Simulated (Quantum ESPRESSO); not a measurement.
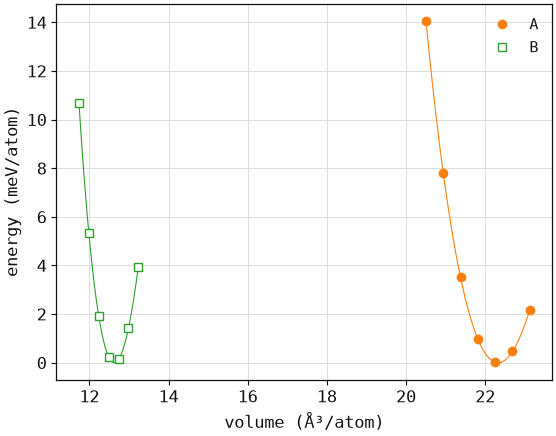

The figure compares two calculations of the energy against volume, each curve from its own zero. The first is for NaCl, space group Fm-3m (No. 225).

The cell holds 2 atoms.

How it was computed, with Quantum ESPRESSO 7.5: plane-wave DFT, no spin polarisation; energies at scaled volumes of the given cell, shape and fractions fixed, counted from the fit's minimum, third-order Birch-Murnaghan fit. Level: rev-vdW-DF2.

k mesh 8×8×8; occupations Fermi–Dirac; smearing width 0.05 eV; potentials PseudoDojo 0.4.1 SR PBE standard; wave cutoff 1197 eV; density cutoff 4789 eV.

In the second, Cl is replaced by F on all its sites, which gives NaF in the same structure. The second calculation uses k mesh 10×10×10.

Question: Which of A and B is the second calculation, and what did the change do?

Answer: B. The equilibrium volume falls from 22.32 to 12.63 Å³/atom (−43 %) and the bulk modulus rises from 25.9 to 47.4 GPa (+83 %).

For both, limits of the calculation: potentials made for another functional.

V0 and the bulk modulus come from third-order Birch–Murnaghan fits.

Wall times with 2 atoms in the input: rev-vdW-DF2 single point (6 runs), 70 to 72 s each; rev-vdW-DF2 equation of state (2 runs), 8.3 to 8.4 min each. They ran on one thread of Arm Neoverse V2 or Intel Xeon 6975P-C (Granite Rapids). Launch command: `OMP_NUM_THREADS=1 pw.x -in pw.in > pw.out`. This isn't a like-for-like benchmark. The hosts were shared, so the times are rough.
